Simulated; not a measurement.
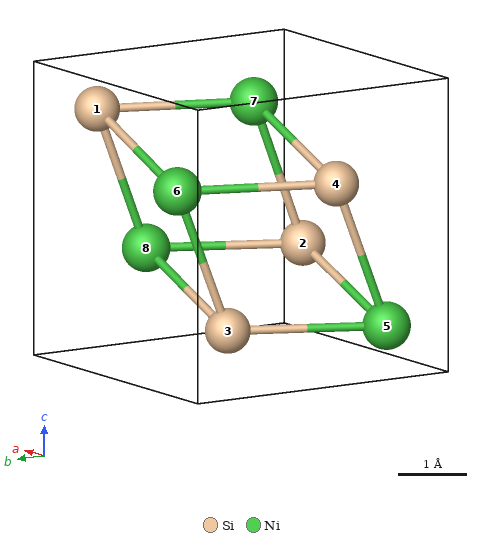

**Figure 1.** The starting structure (ball-and-stick view of the cell of the calculation, seen at an oblique angle; atoms are numbered from 1 in the order of the input).

Run report: NiSi (charge +10), geometry relaxation (part 1 of 2)

- system: NiSi (P2₁3, 8 atoms in the cell, total charge +10)
- method: DFT, r2SCAN, plane waves, PAW, no spin polarisation

The structure derives from an entry of the Crystallography Open Database. Some settings of this run were made unusual or wrong on purpose. Figures and captions count atoms from 1; the log counts them from 0 in places.

Input:
```yaml
crystal:
  lattice:
    - [4.4197127236, 0.0, 0.0]
    - [0.0, 4.4197127236, 0.0]
    - [0.0, 0.0, 4.4197127236]
  atoms:
    - { symbol: Si, position: [0.8469210527, 0.8469210527, 0.8469210527] }
    - { symbol: Si, position: [0.6530789473, 0.1530789473, 0.3469210527] }
    - { symbol: Si, position: [0.3469210527, 0.6530789473, 0.1530789473] }
    - { symbol: Si, position: [0.1530789473, 0.3469210527, 0.6530789473] }
    - { symbol: Ni, position: [0.1487251979, 0.1487251979, 0.1487251979] }
    - { symbol: Ni, position: [0.3512748021, 0.8512748021, 0.6487251979] }
    - { symbol: Ni, position: [0.6487251979, 0.3512748021, 0.8512748021] }
    - { symbol: Ni, position: [0.8512748021, 0.6487251979, 0.3512748021] }
basis:
  ecutwfc: 500
kpoints:
  mp_grid: { grid: [8, 8, 8] }
hamiltonian:
  xc: r2scan
scf:
  occupations: { method: gaussian, width: 0.1 }
  max_iter: 100
output:
  forces: true
  eigenvalues: true
  stress: true
relax:
  adjacent_minimum: "off"
  f_tol: 0.01
  max_steps: 30
total_charge: 10
```

Hardware: 2 threads of Arm Neoverse V2, 24 GiB of memory available, shared host.

Launched with:
```bash
dft run input.yaml --threads 2 --pin off --max-ram 5120MiB --backend cpu --events-out ev --progress --plain --runs-dir out
```

What the program printed:
```
Warning: output.stress: scf.convergence.dr2_threshold = 1e-7 eV (the SCF's general default) is looser than the 8e-10 eV advised for a printed stress (1e-10 eV for each atom of the cell: 8). What an SCF threshold leaves in a stress goes as its square root, and in the free energy as the threshold itself, and one threshold admits the most on a small cell: of the crystals measured, under no hybrid functional and no lock of the moments, on runs that ended without the residual-converged pass, on stresses that held no estimate of that error, the worst erred by over 100 MPa in a component at 1e-7 eV an atom and by under 5 at 1e-10. Every solve of this run answers to scf.convergence.dr2_threshold, and the tensor of one is reported: a single SCF on the reported geometry and on this run's grids (its basis.xc_grid and basis.ecutrho_ratio typed), with scf.convergence.dr2_threshold at 8e-10 eV or tighter, prints it and tightens no other solve. Else set scf.convergence.dr2_threshold to 8e-10 eV or tighter. The threshold is an SCF's pass mark: one that does not reach it within its budget of iterations ends unconverged, or closes short of it on a stop that the run arms, and scf.convergence.dr2_threshold's page says what that costs each kind of run
The last accepted step is kept in [file] (removed where the run ends without a failure and the disk answers)
Engine: dft, aarch64-unknown-linux-gnu
Pseudopotentials: kind: paw
Pseudopotential: Si, paw, valence charge 4, recommended cutoff 500 eV (meta_gga), Si.paw
Pseudopotential: Ni, paw, valence charge 18, recommended cutoff 500 eV (meta_gga), Ni.paw
Functional definition: r2SCAN
  parameter k0 = 0.174
  parameter k1 = 0.065
  parameter a1 = 4.9479
  exchange = r2scan_x(k0 = k0, k1 = k1, a1 = a1)
  correlation = r2scan_c
Crystal: 8 atoms, lattice volume = 86.334 Å³
Basis set: ecut = 500 eV, 2109 PW (Γ), exchange–correlation on 144×144×144 points (64 copies of the dense FFT grid, shifted against one another)
Bands: 47, of which v1, the nominal top of the filled ones, is band 39 counted from 1 (38 counted from 0)
Symmetry: 12 space group operations
Space group: P213 (ITA 198), of the structure as read, at distance tolerance 4.4e-5 Å
k-points: 45 of 512 (time reversal used)
Non-local potential: Si, projectors of the file, l = 0: 2, l = 1: 2, l = 2: 2
Non-local potential: Ni, projectors of the file, l = 0: 3, l = 1: 2, l = 2: 3, l = 3: 1
PAW form: soft (Blöchl's): semilocal exchange-correlation on the pseudo side does not see the compensation charge
PAW frozen core: Si, regenerated for the run's functional (the file was generated under x = pbe(κ = 0.804, μ = 0.2195149727645171), c = pbe(β = 0.06672455060314922))
PAW frozen core: Ni, regenerated for the run's functional (the file was generated under x = pbe(κ = 0.804, μ = 0.2195149727645171), c = pbe(β = 0.06672455060314922))
PAW one-centre angular grid: Si, 302 points (default); XC on 160 Gauss nodes
PAW one-centre angular grid: Ni, 590 points (default); XC on 160 Gauss nodes
Initial density: superposition of atomic densities (neutral atoms scaled as one to the charged cell's electrons: chi_scale 0, normalization atom), corrected by the library's trained network
Initial wavefunctions: pseudopotential atomic-orbital guess
Functional: x = r2scan, c = r2scan; τ floored in thin density (d = 2e-4 eV/Å³)
SCF iter   1: F=—  HF=-26387.772599 eV  |F-HF|=—  |Δ(HF+E_count)|=         —  Δρ=1.22e0  dr2=8.37e2  dr2_τ=6.85e-1  ethr=1.77e-3  ⟨swp⟩=6.3  Hψ=9315  notcnv=0  defer=30
preconditioner: auto → Kerker (q_TF=auto, 2.683 Å⁻¹)  [metal: Δε(μ)=0.077 eV  Ē_g=24.252 eV  σ=0.100 eV  W_gap=0.41  n_scr=26 (ndim 8)  ℏωp=27.1 eV  f_vac=0.000  D(μ)=1.70/eV (n_scr^D=6)]
SCF iter   2: F=—  HF=-26096.811237 eV  |F-HF|=—  |Δ(HF+E_count)|=    2.91e2  Δρ=2.30e-1  dr2=6.91e1  dr2_τ=5.02e0  ethr=1.77e-3  ⟨swp⟩=5.8  Hψ=7991  notcnv=0  defer=133
SCF iter   3: F=—  HF=-26074.607184 eV  |F-HF|=—  |Δ(HF+E_count)|=    2.22e1  Δρ=9.89e-2  dr2=1.07e1  dr2_τ=1.37e-1  ethr=1.77e-3  ⟨swp⟩=5.0  Hψ=6761  notcnv=0  defer=134
SCF iter   4: F=—  HF=-26090.742326 eV  |F-HF|=—  |Δ(HF+E_count)|=    1.61e1  Δρ=2.27e-1  dr2=2.26e1  dr2_τ=1.50e-1  ethr=1.77e-3  ⟨swp⟩=5.0  Hψ=6540  notcnv=0  defer=123
SCF iter   5: F=—  HF=-26100.528425 eV  |F-HF|=—  |Δ(HF+E_count)|=    9.79e0  Δρ=2.67e-1  dr2=5.29e1  dr2_τ=2.03e-1  ethr=1.77e-3  ⟨swp⟩=4.9  Hψ=6315  notcnv=0  defer=91
SCF iter   6: F=—  HF=-26099.536101 eV  |F-HF|=—  |Δ(HF+E_count)|=   9.92e-1  Δρ=2.56e-1  dr2=4.53e1  dr2_τ=1.42e-1  ethr=1.77e-3  ⟨swp⟩=2.0  Hψ=2714  notcnv=0  defer=114
SCF iter   7: F=—  HF=-26094.287920 eV  |F-HF|=—  |Δ(HF+E_count)|=    5.25e0  Δρ=6.63e-3  dr2=4.61e-2  dr2_τ=7.22e-3  ethr=1.77e-3  ⟨swp⟩=3.5  Hψ=4653  notcnv=0  defer=111
SCF iter   8: F=—  HF=-26094.308695 eV  |F-HF|=—  |Δ(HF+E_count)|=   2.08e-2  Δρ=1.53e-2  dr2=1.44e-1  dr2_τ=1.03e-3  ethr=5.91e-5  ⟨swp⟩=2.5  Hψ=3913  notcnv=0  defer=97
SCF iter   9: F=—  HF=-26094.298182 eV  |F-HF|=—  |Δ(HF+E_count)|=   1.05e-2  Δρ=4.14e-3  dr2=1.02e-2  dr2_τ=6.80e-5  ethr=5.91e-5  ⟨swp⟩=2.1  Hψ=3048  notcnv=0  defer=94
SCF iter  10: F=—  HF=-26094.297519 eV  |F-HF|=—  |Δ(HF+E_count)|=   6.62e-4  Δρ=2.75e-4  dr2=3.33e-5  dr2_τ=9.35e-7  ethr=1.31e-5  ⟨swp⟩=2.7  Hψ=2965  notcnv=0  defer=94
SCF iter  11: F=—  HF=-26094.297527 eV  |F-HF|=—  |Δ(HF+E_count)|=   7.76e-6  Δρ=1.50e-4  dr2=8.19e-6  dr2_τ=9.81e-8  ethr=4.27e-8  ⟨swp⟩=2.1  Hψ=3838  notcnv=0  defer=94
SCF iter  12: F=—  HF=-26094.297530 eV  |F-HF|=—  |Δ(HF+E_count)|=   3.23e-6  Δρ=1.43e-4  dr2=1.40e-5  dr2_τ=8.51e-8  ethr=3.21e-9  ⟨swp⟩=13.1  Hψ=12586  notcnv=0
SCF iter  13: F=—  HF=-26094.297530 eV  |F-HF|=—  |Δ(HF+E_count)|=   6.07e-7  Δρ=7.16e-5  dr2=3.57e-6  dr2_τ=2.57e-8  ethr=1.05e-8  ⟨swp⟩=1.1  Hψ=2025  notcnv=0
SCF iter  14: F=-26094.297529 eV  HF=-26094.297530 eV  |F-HF|=2.18e-7  |Δ(HF+E_count)|=   2.21e-7  Δρ=1.93e-5  dr2=2.76e-7  dr2_τ=1.93e-9  ethr=3.21e-9  ⟨swp⟩=5.0  Hψ=7075  notcnv=0
SCF 1 converged in 14 iterations: F = -26094.297529 eV  dr2 = 2.76e-7
  greatest PAW one-centre occupation: 1.000 electrons in one spin orbital (limit 2), on the Ni atom at site 5 (counted from 0), in its partial waves of l = 0
relax step   1: F+E_penalty+E_count = -26094.29752932 eV  Δ(F+E_penalty+E_count) = +0.000e0 eV  max|allowed force component| = 1.192e-1 eV/Å  Δτ_max = 0.0000 Å  (14 SCF iters, dr2 threshold 2.50e-6 eV, accepted)
Initial density: handed on by an earlier stage of this run
Initial wavefunctions: those handed on with the density
iter 1 solved again at ethr=3.36e-5 eV; its pass at ethr=3.10e-3 eV (dr2=2.62e-2 eV) is discarded
SCF iter   1: F=—  HF=-26094.312417 eV  |F-HF|=—  |Δ(HF+E_count)|=         —  Δρ=8.06e-3  dr2=2.61e-2  dr2_τ=6.91e-3  ethr=3.36e-5  ⟨swp⟩=1.0  Hψ=5535  notcnv=0  defer=103
preconditioner: auto → Kerker (q_TF=auto, 2.683 Å⁻¹)  [metal: Δε(μ)=0.018 eV  Ē_g=5.098 eV  σ=0.100 eV  W_gap=0.10  n_scr=26 (ndim 8)  ℏωp=27.1 eV  f_vac=0.003  D(μ)=7.73/eV (n_scr^D=92)]
SCF iter   2: F=—  HF=-26094.305517 eV  |F-HF|=—  |Δ(HF+E_count)|=   6.90e-3  Δρ=4.11e-3  dr2=7.22e-3  dr2_τ=3.29e-5  ethr=3.35e-5  ⟨swp⟩=2.7  Hψ=3452  notcnv=0  defer=103
SCF iter   3: F=—  HF=-26094.305663 eV  |F-HF|=—  |Δ(HF+E_count)|=   1.45e-4  Δρ=4.72e-3  dr2=1.23e-2  dr2_τ=4.40e-5  ethr=9.26e-6  ⟨swp⟩=2.0  Hψ=3886  notcnv=0  defer=103
SCF iter   4: F=—  HF=-26094.304294 eV  |F-HF|=—  |Δ(HF+E_count)|=   1.37e-3  Δρ=8.98e-4  dr2=2.31e-4  dr2_τ=2.59e-6  ethr=9.26e-6  ⟨swp⟩=2.0  Hψ=2792  notcnv=0  defer=103
SCF iter   5: F=—  HF=-26094.304441 eV  |F-HF|=—  |Δ(HF+E_count)|=   1.47e-4  Δρ=4.15e-4  dr2=5.45e-5  dr2_τ=8.63e-7  ethr=2.96e-7  ⟨swp⟩=2.6  Hψ=3648  notcnv=0  defer=103
SCF iter   6: F=—  HF=-26094.304467 eV  |F-HF|=—  |Δ(HF+E_count)|=   2.60e-5  Δρ=7.27e-5  dr2=4.32e-6  dr2_τ=2.31e-8  ethr=6.99e-8  ⟨swp⟩=2.5  Hψ=3649  notcnv=0  defer=103
SCF iter   7: F=—  HF=-26094.304467 eV  |F-HF|=—  |Δ(HF+E_count)|=   1.03e-7  Δρ=4.52e-5  dr2=1.19e-6  dr2_τ=2.78e-9  ethr=1.14e-9  ⟨swp⟩=10.1  Hψ=9946  notcnv=0
SCF iter   8: F=-26094.304467 eV  HF=-26094.304467 eV  |F-HF|=3.61e-8  |Δ(HF+E_count)|=   1.29e-7  Δρ=1.50e-5  dr2=1.08e-7  dr2_τ=3.98e-10  ethr=1.14e-9  ⟨swp⟩=4.2  Hψ=7468  notcnv=0
SCF 2 converged in 8 iterations: F = -26094.304467 eV  dr2 = 1.08e-7
relax step   2: F+E_penalty+E_count = -26094.30446660 eV  Δ(F+E_penalty+E_count) = -6.937e-3 eV  max|allowed force component| = 8.207e-2 eV/Å  Δτ_max = 0.0052 Å  (8 SCF iters, dr2 threshold 8.88e-7 eV, accepted)
SCF iter   1: F=—  HF=-26094.349701 eV  |F-HF|=—  |Δ(HF+E_count)|=         —  Δρ=1.81e-2  dr2=1.31e-1  dr2_τ=3.38e-2  ethr=1.46e-3  ⟨swp⟩=3.0  Hψ=3162  notcnv=0  defer=100
preconditioner: auto → Kerker (q_TF=auto, 2.683 Å⁻¹)  [metal: Δε(μ)=0.019 eV  Ē_g=5.108 eV  σ=0.100 eV  W_gap=0.11  n_scr=26 (ndim 8)  ℏωp=27.1 eV  f_vac=0.003  D(μ)=7.69/eV (n_scr^D=80)]
SCF iter   2: F=—  HF=-26094.315449 eV  |F-HF|=—  |Δ(HF+E_count)|=   3.43e-2  Δρ=9.35e-3  dr2=3.74e-2  dr2_τ=2.14e-4  ethr=1.68e-4  ⟨swp⟩=2.4  Hψ=3716  notcnv=0  defer=102
SCF iter   3: F=—  HF=-26094.322454 eV  |F-HF|=—  |Δ(HF+E_count)|=   7.00e-3  Δρ=1.48e-2  dr2=1.22e-1  dr2_τ=4.37e-4  ethr=4.80e-5  ⟨swp⟩=2.0  Hψ=4030  notcnv=0  defer=102  recentre
SCF iter   4: F=—  HF=-26094.309128 eV  |F-HF|=—  |Δ(HF+E_count)|=   1.33e-2  Δρ=1.99e-3  dr2=1.11e-3  dr2_τ=1.57e-5  ethr=4.80e-5  ⟨swp⟩=2.0  Hψ=3112  notcnv=0  defer=102
SCF iter   5: F=—  HF=-26094.310069 eV  |F-HF|=—  |Δ(HF+E_count)|=   9.41e-4  Δρ=9.50e-4  dr2=2.73e-4  dr2_τ=5.27e-6  ethr=1.43e-6  ⟨swp⟩=2.8  Hψ=3881  notcnv=0  defer=102
SCF iter   6: F=—  HF=-26094.310223 eV  |F-HF|=—  |Δ(HF+E_count)|=   1.54e-4  Δρ=2.26e-4  dr2=3.43e-5  dr2_τ=1.32e-7  ethr=3.50e-7  ⟨swp⟩=2.6  Hψ=3614  notcnv=0  defer=102
SCF iter   7: F=—  HF=-26094.310221 eV  |F-HF|=—  |Δ(HF+E_count)|=   1.72e-6  Δρ=1.30e-4  dr2=1.07e-5  dr2_τ=2.58e-8  ethr=4.40e-8  ⟨swp⟩=1.0  Hψ=2013  notcnv=0  defer=102
SCF iter   8: F=—  HF=-26094.310220 eV  |F-HF|=—  |Δ(HF+E_count)|=   1.02e-6  Δρ=5.32e-5  dr2=1.42e-6  dr2_τ=5.61e-9  ethr=1.37e-8  ⟨swp⟩=3.0  Hψ=3867  notcnv=0  defer=102
SCF iter   9: F=-26094.310220 eV  HF=-26094.310220 eV  |F-HF|=2.15e-8  |Δ(HF+E_count)|=   1.53e-7  Δρ=1.32e-5  dr2=8.92e-8  dr2_τ=7.59e-10  ethr=5.40e-10  ⟨swp⟩=11.0  Hψ=10320  notcnv=0
SCF 3 converged in 9 iterations: F = -26094.310220 eV  dr2 = 8.92e-8
  greatest PAW one-centre occupation: 1.000 electrons in one spin orbital (limit 2), on the Ni atom at site 7 (counted from 0), in its partial waves of l = 0
relax step   3: F+E_penalty+E_count = -26094.31022011 eV  Δ(F+E_penalty+E_count) = -5.754e-3 eV  max|allowed force component| = 9.437e-4 eV/Å  Δτ_max = 0.0117 Å  (9 SCF iters, dr2 threshold 4.21e-7 eV, accepted)
iter 1 solved again at ethr=1.14e-10 eV; its pass at ethr=3.10e-3 eV (dr2=8.92e-8 eV) is discarded
SCF iter   1: F=—  HF=-26094.310220 eV  |F-HF|=—  |Δ(HF+E_count)|=         —  Δρ=1.32e-5  dr2=8.91e-8  dr2_τ=7.61e-10  ethr=1.14e-10  ⟨swp⟩=1.0  Hψ=5310  notcnv=0
preconditioner: auto → Kerker (q_TF=auto, 2.683 Å⁻¹)  [metal: Δε(μ)=0.014 eV  Ē_g=5.101 eV  σ=0.100 eV  W_gap=0.08  n_scr=26 (ndim 8)  ℏωp=27.1 eV  f_vac=0.003  D(μ)=7.71/eV (n_scr^D=80)]
SCF iter   2: F=-26094.310220 eV  HF=-26094.310220 eV  |F-HF|=2.42e-8  |Δ(HF+E_count)|=  5.38e-10  Δρ=9.34e-6  dr2=5.02e-8  dr2_τ=1.28e-9  ethr=1.14e-10  ⟨swp⟩=4.2  Hψ=7676  notcnv=0
SCF 4 converged in 2 iterations: F = -26094.310220 eV  dr2 = 5.02e-8
relax step   4: F+E_penalty+E_count = -26094.31022011 eV  Δ(F+E_penalty+E_count) = +3.063e-9 eV  max|allowed force component| = 9.529e-4 eV/Å  Δτ_max = 0.0000 Å  (2 SCF iters, accepted)
iter 1 solved again at ethr=6.43e-11 eV; its pass at ethr=3.10e-3 eV (dr2=5.01e-8 eV) is discarded
SCF iter   1: F=—  HF=-26094.310220 eV  |F-HF|=—  |Δ(HF+E_count)|=         —  Δρ=9.34e-6  dr2=5.02e-8  dr2_τ=1.28e-9  ethr=6.43e-11  ⟨swp⟩=1.0  Hψ=6588  notcnv=0
SCF iter   2: F=—  HF=-26094.310220 eV  |F-HF|=—  |Δ(HF+E_count)|=   7.95e-9  Δρ=1.32e-5  dr2=1.01e-7  dr2_τ=7.56e-10  ethr=6.43e-11  ⟨swp⟩=4.6  Hψ=7901  notcnv=0
SCF iter   3: F=-26094.310220 eV  HF=-26094.310220 eV  |F-HF|=2.07e-9  |Δ(HF+E_count)|=   8.18e-9  Δρ=4.53e-6  dr2=1.38e-8  dr2_τ=3.93e-10  ethr=6.43e-11  ⟨swp⟩=3.0  Hψ=8303  notcnv=0
SCF 5 converged in 3 iterations: F = -26094.310220 eV  dr2 = 1.38e-8
```

Run time: the run behind this (8 atoms in its input) took 2.2 min of wall time on 2 threads of Arm Neoverse V2. The machine was shared with other jobs. The program was a development build.
